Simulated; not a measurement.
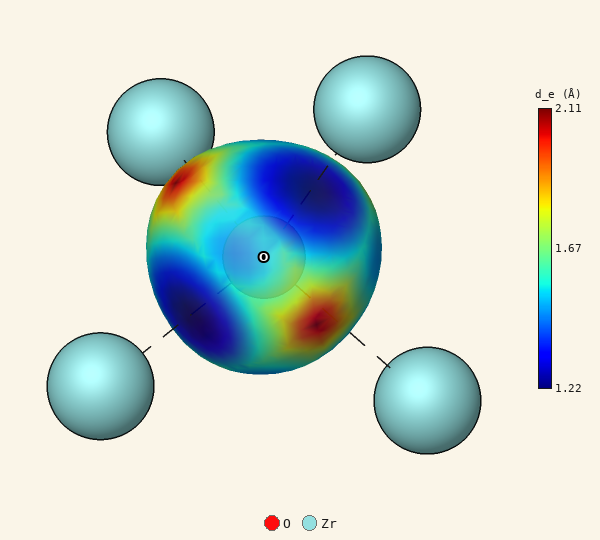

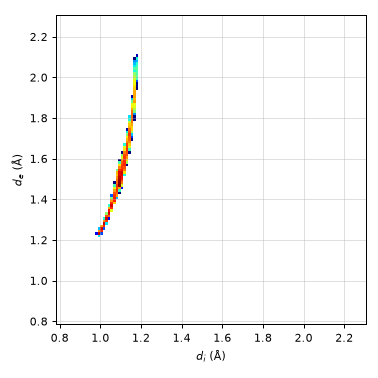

Hirshfeld surface computed for one O atom in ZrO2 (Fm-3m), coloured by d_e. Dashed lines lead to the closest neighbours outside. The second picture is its fingerprint plot, coloured by area on a logarithmic scale (blue little, red much).

The surface is where the fragment's share of the procrystal density (the sum of the densities of spherically averaged neutral Hartree-Fock atoms) equals one half. d_i and d_e are the distances from the surface to the nearest nucleus inside and outside. From Rb on the atoms have core potentials, so only their outer electrons count.

Origin of the cell: the end point of a relaxation with DFT PBE, scalar-relativistic, plane waves, PAW.

```
Zr O
1.0
     5.11583    0.00000    0.00000
     0.00000    5.11583    0.00000
     0.00000    0.00000    5.11583
Zr O
4 8
Direct
  0.00000 0.00000 0.00000
  0.00000 0.50000 0.50000
  0.50000 0.00000 0.50000
  0.50000 0.50000 0.00000
  0.25000 0.75000 0.75000
  0.25000 0.25000 0.75000
  0.25000 0.25000 0.25000
  0.25000 0.75000 0.25000
  0.75000 0.75000 0.25000
  0.75000 0.25000 0.25000
  0.75000 0.25000 0.75000
  0.75000 0.75000 0.75000
```

What is the shortest distance from the fragment to an atom outside it?

Answer. O–Zr, 2.22 Å.

How is the surface shared among contacts (nearest atom inside ··· nearest atom outside)?

Answer. O···Zr 64 %, O···O 36 %. The surface faces 10 neighbours with more than 2 % of its area each: 6 O + 4 Zr.

Give the size and shape of the surface.

Answer. It encloses about 5.6 Å³, has an area of about 15 Å² and a globularity of 1.00 (1 for a sphere).

Where does the fingerprint reach closest to the origin?

Answer. The smallest d_i + d_e is about 2.2 Å, which belongs to the shortest contact, O···Zr at 2.22 Å; d_e runs from 1.22 to 2.11 Å.

Cost: a run of the PBE cell relaxation behind this (3 atoms in its input) needed 1.9 s on 4 threads of Arm Neoverse V2, with a peak memory of 0.31 GiB. Command: `dft run input.yaml --threads 4 --pin off --max-ram 6144MiB --backend cpu --events-out ev --progress --plain --runs-dir out`. The host was shared, so the time is rough. The program was a development build.
